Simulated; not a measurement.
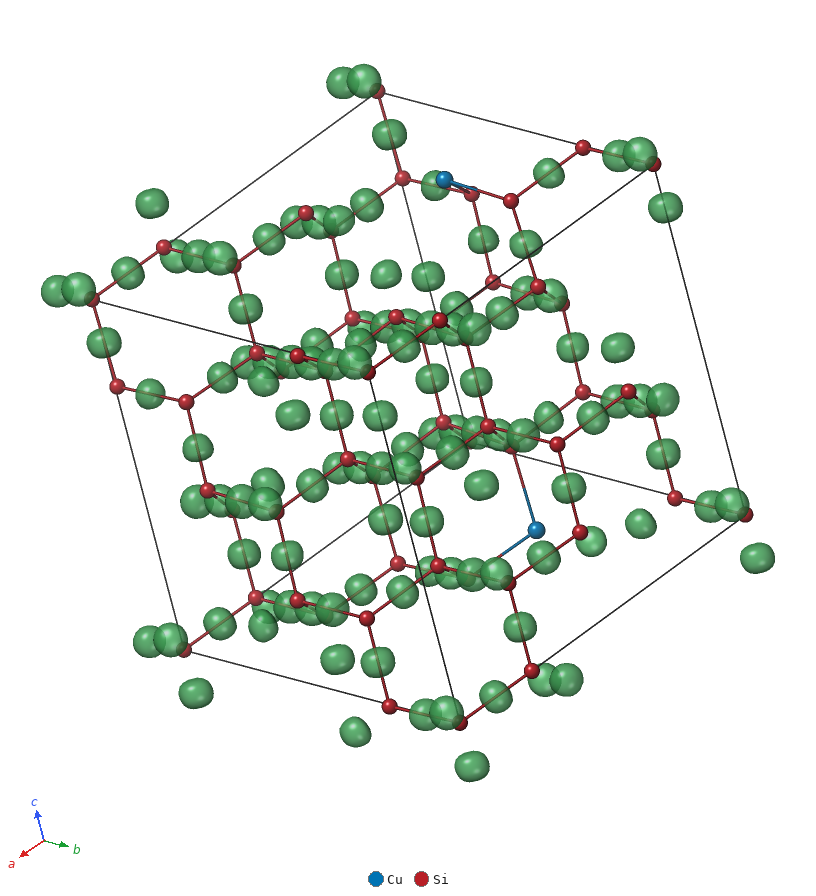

*CuSi31 (cell charge −1, with a compensating background) (cell with a defect). Isosurface of the ELF at 0.9 (green), seen at an oblique angle. Only the valence region is drawn (cores and ρ < 0.01 e/Å³ removed). Sticks mark near contacts.*

The program warned that a starting moment wasn't kept; spin-polarised, but the moments vanished.

The calculation used DFT PBEsol, scalar-relativistic, plane waves, PAW.

Input

```
crystal:
  lattice:
    - [5.4338341026, 5.4338341026, -5.4338341026]
    - [-5.4338341026, -5.4338341026, -5.4338341026]
    - [-5.4338341026, 5.4338341026, 5.4338341026]
  atoms:
    - { symbol: Cu, position: [0.2500227175, 0.5015694327, 0.0012477031], spin: 2.0 }
    - { symbol: Si, position: [0.5002719094, 0.2590993073, 0.0042047742] }
    - { symbol: Si, position: [0.7500112393, 0.0015602887, 0.0012290427] }
    - { symbol: Si, position: [0.7500290417, 0.501567691, 0.5012381077] }
    - { symbol: Si, position: [0.0045765587, 0.4985917007, 0.2485537778] }
    - { symbol: Si, position: [0.2500123344, 0.2494985059, 0.2563192454] }
    - { symbol: Si, position: [0.4954646496, -0.0056753414, 0.2437246071] }
    - { symbol: Si, position: [0.7571645767, 0.7536562549, 0.2533175598] }
    - { symbol: Si, position: [0.004597739, 0.7488783499, -0.0016864612] }
    - { symbol: Si, position: [0.5003120295, 0.5045421157, 0.7587888245] }
    - { symbol: Si, position: [0.7428844898, 0.2465105375, 0.7461901626] }
    - { symbol: Si, position: [-0.0002296086, 0.2542558625, 0.5085202837] }
    - { symbol: Si, position: [0.2500299061, 0.0015694565, 0.5012699091] }
    - { symbol: Si, position: [0.4954522947, 0.7440458913, 0.4939726735] }
    - { symbol: Si, position: [-0.0002612341, 0.0088261427, 0.7539472129] }
    - { symbol: Si, position: [0.2500285842, 0.7566279562, 0.7491847864] }
    - { symbol: Si, position: [0.2500247352, 0.7385046972, -0.0097272456] }
    - { symbol: Si, position: [0.4979478531, 0.5125750623, 0.0122468087] }
    - { symbol: Si, position: [0.7479533294, 0.2515007406, 0.0003320649] }
    - { symbol: Si, position: [0.7520619659, 0.7535504735, 0.5023705161] }
    - { symbol: Si, position: [0.0047121886, 0.7500610515, 0.2497618187] }
    - { symbol: Si, position: [0.2500142322, 0.4905877207, 0.2381731954] }
    - { symbol: Si, position: [0.4991597203, 0.2495908066, 0.2513053814] }
    - { symbol: Si, position: [0.7520776353, 0.0027202205, 0.2532306683] }
    - { symbol: Si, position: [0.0008712542, 0.0004254043, 0.0021697767] }
    - { symbol: Si, position: [0.4991672285, 0.7516215512, 0.7492399999] }
    - { symbol: Si, position: [0.7480002069, 0.5006718184, 0.7511912495] }
    - { symbol: Si, position: [0.0008837558, 0.5024683359, 0.5001230808] }
    - { symbol: Si, position: [0.250040542, 0.2530805894, 0.50745473] }
    - { symbol: Si, position: [0.495344589, -0.0046109953, 0.4950604316] }
    - { symbol: Si, position: [0.0021001365, 0.2646411055, 0.7643288688] }
    - { symbol: Si, position: [0.2500089496, 0.0077460072, 0.752767361] }
  host:
    lattice:
      - [0.0, 2.7169170513, 2.7169170513]
      - [2.7169170513, 0.0, 2.7169170513]
      - [2.7169170513, 2.7169170513, 0.0]
    atoms:
      - { symbol: Si, position: [0.25, 0.25, 0.25] }
      - { symbol: Si, position: [0.0, 0.0, 0.0] }
total_charge: -1
basis:
  ecutwfc: 420
  xc_grid: 2
kpoints:
  mp_grid: { grid: [3, 3, 3], shift: [0.0, 0.0, 0.0] }
hamiltonian:
  xc: pbesol
scf:
  occupations: { method: gaussian, width: 0.02 }
output:
  forces: true
  stress: false
  eigenvalues: true
  populations: true
  charged_corrections:
    defect_position: [0.25, 0.5, 0.0]
    epsilon: [[13.2922, 0.0, 0.0], [0.0, 13.2922, 0.0], [0.0, 0.0, 13.2922]]
  write_density: true
  write_potential: true
  elf: true
  volumetric_format: npy
magnetization:
  spin_polarized: true
relax:
  adjacent_minimum: "off"
  f_tol: 0.025
  max_steps: 45
```

Launched as:

```sh
dft run input.yaml --threads 4 --pin off --max-ram 10240MiB --backend cpu --events-out ev --progress --plain --runs-dir out
```

**Identify the bonds, lone pairs and shells in this picture.**

The surface consists of 60 regions between bonded Si–Si atoms, counted in one cell of 32 atoms. Regions shared between cells count once. Profiles from the grid: Cu–Si (2.27 Å): the ELF peaks at about 0.85 in the valence shell of Si, 0.8 Å from its nucleus, and is about 0.55 at the midpoint. Si–Si (2.33 Å): the ELF peaks at about 0.95 between the atoms.

Run time: the PBEsol relaxation behind this (32 atoms in its input) took 4.5 min of wall time on 4 threads of Intel Xeon Platinum 8259CL (Skylake/Cascade Lake), with a peak memory of 2.6 GiB. The machine was shared with other jobs. The program was a development build.
